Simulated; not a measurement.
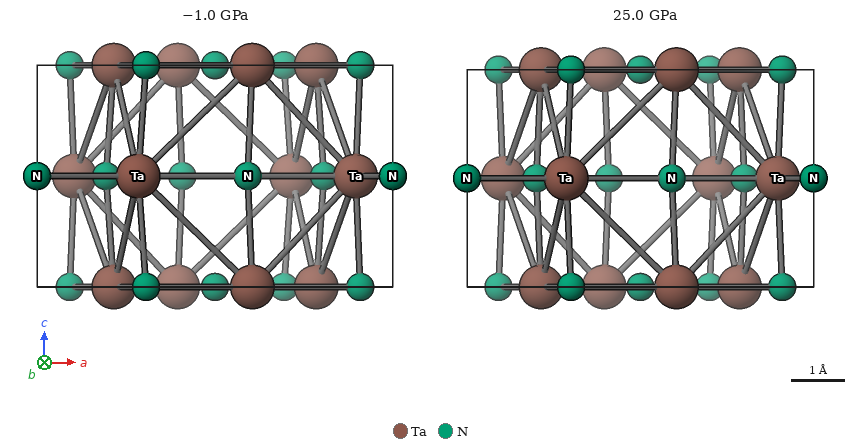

A crystal of Ta4N5 (set up in I4/m), relaxed (cell and atoms) at several target pressures. The picture shows the first and the last member. Style: ball-and-stick. Shown: the conventional cell (2 times the calculation's cell), along the b axis. Lengths and directions refer to the drawn axes.

Computed with an electronic-structure code: DFT PBEsol, scalar-relativistic, plane waves, PAW. (plane-wave cutoff 420 eV; k-point mesh 10 × 10 × 10; occupations gaussian; smearing width 0.1 eV; no spin polarisation; cell and atoms relaxed; force threshold 0.008 eV/Å)

```
pressure (GPa)  volume (Å³/atom)  a (Å)  c (Å)
          −1.0            11.047  6.834  4.258
           0.0            11.010  6.826  4.254
           1.0            10.974  6.818  4.250
           4.0            10.873  6.795  4.239
          12.0                 ?      ?      ?
          25.0            10.269  6.656  4.173
```

Q: Fill in the missing row.

A: Murnaghan's form V = V₀(1 + B′P/B₀)^(−1/B′), with V₀ = 11.010 Å³ from the row at zero pressure, fits the other rows with B₀ = 310 GPa and B′ = 4.12 (largest miss 0.001 Å³). At 12.0 GPa it gives 11.010 × (1 + 4.12 × 12.0/310)^(−1/4.12) = 10.622 Å³ per atom. The calculation gives 10.622 Å³/atom (a = 6.738 Å, c = 4.212 Å). The estimate is right to the digits shown. From the first member to the last: Ta–Ta 3.278 → 3.165 Å, Ta–Ta 3.147 → 3.059 Å, N–Ta 2.188 → 2.124 Å.

The whole series:

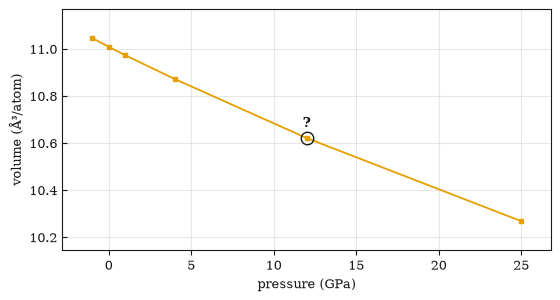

Whether another phase lies lower wasn't checked.

Cost: 6 of the runs behind this (inputs of 9 atoms) took 69 s to 1.8 min of wall time each (median 1.7 min), on 2 to 4 threads of Arm Neoverse V2 or Intel Xeon Platinum 8259CL (Skylake/Cascade Lake). Of these: PBEsol cell relaxation, 69 s on 4 threads. Launch command of the longest: `dft run input.yaml --threads 2 --pin off --max-ram 5120MiB --backend cpu --events-out ev --progress --plain --runs-dir out`. The hosts were shared with other jobs. The program was a development build.
